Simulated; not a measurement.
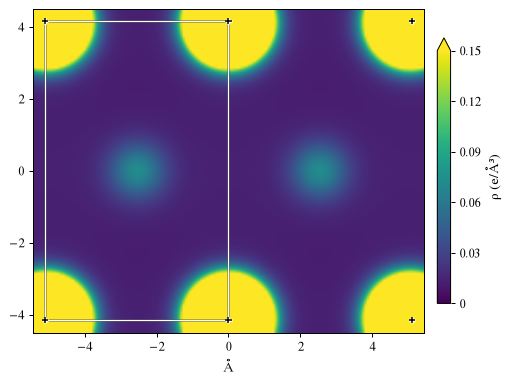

The valence electron density on a plane through atoms (crosses mark nuclei in the plane).

Theory: DFT PBE, scalar-relativistic, plane waves, PAW.

Candidates:
A. Cs, a = 5.49 Å, b = 5.49 Å, c = 8.95 Å, α = 90.00°, β = 90.00°, γ = 120.00°. Space group P6₃/mmc; a cell that goes back to a database of computed crystals (as listed there, or changed since), not necessarily the ambient phase.
B. CoPd, a = 2.67 Å, b = 2.67 Å, c = 3.75 Å, α = 90.00°, β = 90.00°, γ = 90.00°. Space group P4/mmm; spin-polarised.
C. Rb, a = 5.09 Å, b = 5.09 Å, c = 8.30 Å, α = 90.00°, β = 90.00°, γ = 120.00°. Space group P6₃/mmc; a cell that goes back to a database of computed crystals (as listed there, or changed since), not necessarily the ambient phase.

Q: Which candidate gave the map?

A: Candidate C: Rb on the (100) plane of the conventional cell, which holds Rb. Rb–Rb (5.09 Å): ρ is about 0.01 e/Å³ halfway.

Run times: 3 timed runs behind this (PBE cell relaxation; inputs of 2 atoms) took 20 s to 2.5 min of wall time each, on one thread of Arm Neoverse V1. The hosts were shared, so the times are rough. The program was a development build.
